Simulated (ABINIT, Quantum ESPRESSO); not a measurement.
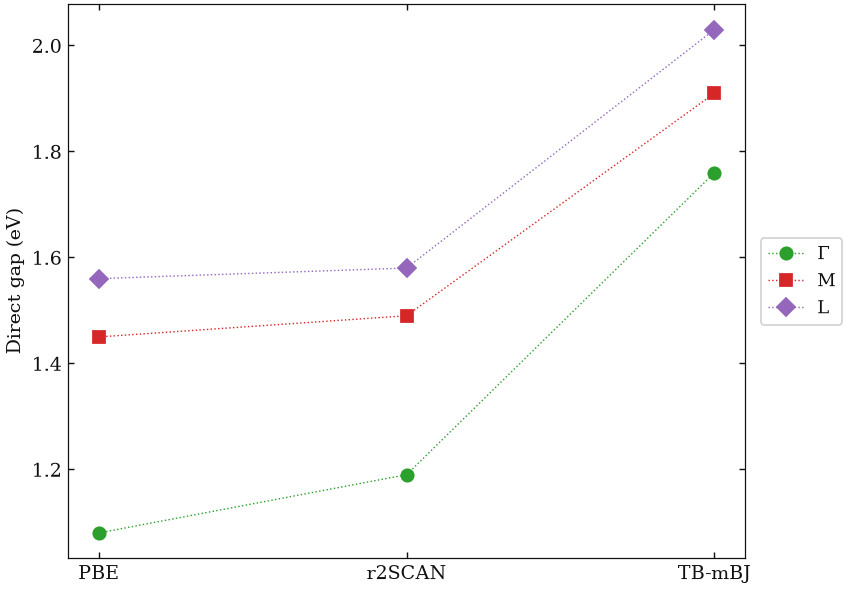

Direct gap at each named k point, by several methods on one cell of CdI2-type SnSe2, space group P-3m1, 3 atoms in the cell; a = 3.811 Å, c = 6.136 Å (hexagonal axes). All runs are without spin-orbit coupling and carry no moments. The cell is at 5 GPa in PBE. The smallest gap is indirect or lies off these points.

| method | program | Γ (eV) | M (eV) | L (eV) |
| --- | --- | --- | --- | --- |
| PBE | ABINIT | 1.08 | 1.45 | 1.56 |
| r2SCAN | Quantum ESPRESSO | 1.19 | 1.49 | 1.58 |
| TB-mBJ | ABINIT | 1.76 | 1.91 | 2.03 |

**One method is left out: PBE0. Predict its row. It was run as: PBE0, SG15 NC PBE v1.2, 6×6×4 k mesh, 490 eV cutoff, fixed occupations (ABINIT 10.8.3 (patched build)).**

Exact exchange opens the gap over the semilocal values shown, the highest of which is 1.76 eV (TB-mBJ) at Γ. PBE0 gives 2.44 eV at Γ, 2.68 eV at M and 2.80 eV at L, which is +1.36 eV from PBE at Γ.

**Does PBE0 open these direct gaps by one amount over PBE?**

The shifts are +1.36 eV at Γ, +1.23 eV at M and +1.24 eV at L, and at points that aren't plotted +1.46 eV (K), +1.33 eV (A) and +1.47 eV (H): over the named points that both runs hold, a spread of 0.24 eV on a mean of 1.35 eV, so one shift describes them only roughly.

**How do the methods rank at Γ?**

From low to high: PBE 1.08, r2SCAN 1.19, TB-mBJ 1.76, PBE0 2.44 eV.

Settings. PBE: SG15 NC PBE v1.2, 6×6×4 k mesh, 490 eV cutoff, fixed occupations (ABINIT). r2SCAN: SG15 PBE 1.2, 6×6×4 k mesh, 952 eV cutoff, Fermi-Dirac smearing of 0.05 eV (Quantum ESPRESSO 7.5). TB-mBJ: JTH PAW LDA v2.0, 6×6×4 k mesh, 707 eV cutoff, Fermi-Dirac smearing of 0.05 eV (ABINIT).

These are four of the 8 methods that were run on this cell. Runs that lie over 0.07 eV from the median of the programs for their method weren't drawn. The runs come from different programs, which adds differences of its own. Spin-orbit coupling is left out, which matters for Sn and Se. LDA, GGA and most meta-GGA functionals understate gaps. r2SCAN and PBE0: the potentials were made for another functional. TB-mBJ: the constant c of TB-mBJ comes from the pseudo density here, which moves gaps by up to 0.3 eV between sets of potentials. TB-mBJ: the PAW data sets were made with another functional. PBE0: the k mesh is thin for exact exchange. Over all k points computed the smallest gap is 0.80 eV in PBE (mesh alone), 0.77 eV in r2SCAN, 1.32 eV in TB-mBJ and 2.08 eV in PBE0 (mesh alone).

Wall time with 3 atoms in the input: r2SCAN band structure in Quantum ESPRESSO, 4.3 min on 4 MPI ranks. The hosts were shared, so the times are rough.
